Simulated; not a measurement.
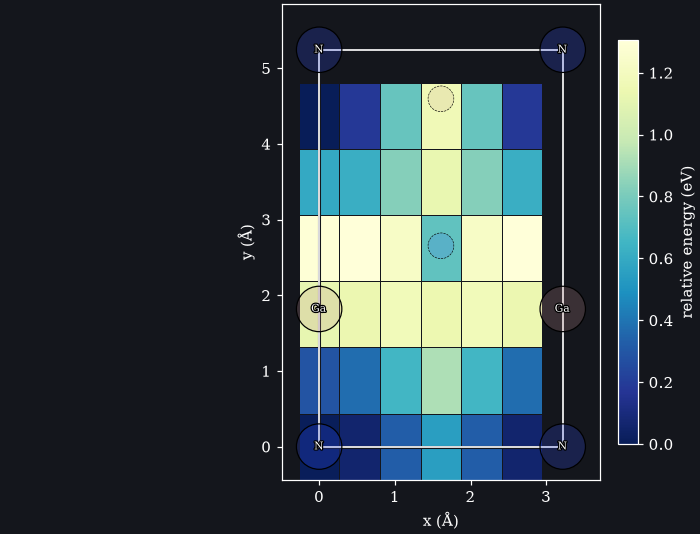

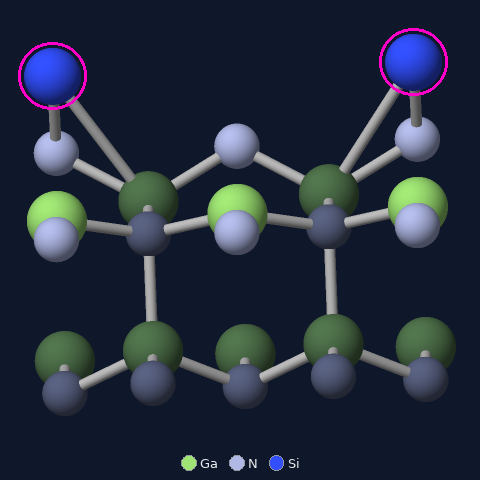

Energy landscape of Si on a GaN(100) slab cut from the P6_3mc phase, its upper half relaxed before the scan (16 atoms of substrate and one adsorbate in a 2 × 1 cell). 
- Si is moved over the surface cell; relaxed at each place: the height of the adsorbate's atoms; substrate rigid; the origin of the map has the adsorbate above N15.
- Places are given modulo a cell vector. The map is drawn in real space over the plane of the surface.
- The grid has 6 × 6 points; 24 points were computed and 12 follow by symmetry.
- Places are given in fractions of the 1 × 1 surface cell.
- Energies are in eV, from the lowest grid point.
- Energies and slopes of some neighbouring points disagree (a jump in structure or state, or too coarse a mesh). The magnetic moment jumps between some neighbouring points.
- Method: DFT PBE, scalar-relativistic, plane waves, PAW. Settings: cutoff 420 eV, k-mesh 4×5×1, gaussian smearing 0.05 eV, spin-polarised.

Drawn: one coloured cell a grid point, labelled circles for the atoms of the top layer and small ones for the second layer, the outline of one cell of the plane. The second picture is the structure at the lowest point; rings mark the moved atoms.

What does the map say about the system?

Answer. The lowest grid point is at (0/6, 5/6) of the cell vectors [nearest 1 N at 1.91 Å]. The highest grid point, (1/6, 3/6) of the cell vectors [nearest 1 Ga at 2.61 Å], lies 1.31 eV above the lowest. At the lowest point the adsorbate has 1 N at 1.91 Å as nearest neighbours, at the highest 1 Ga at 2.61 Å. Its relaxed height above the top atom is 1.70 Å at the lowest and 2.21 Å at the highest point.

The whole map (24 points run) took 60 min on 4 threads of Arm Neoverse V2, on a shared host.

PAW datasets: the set soft_1.
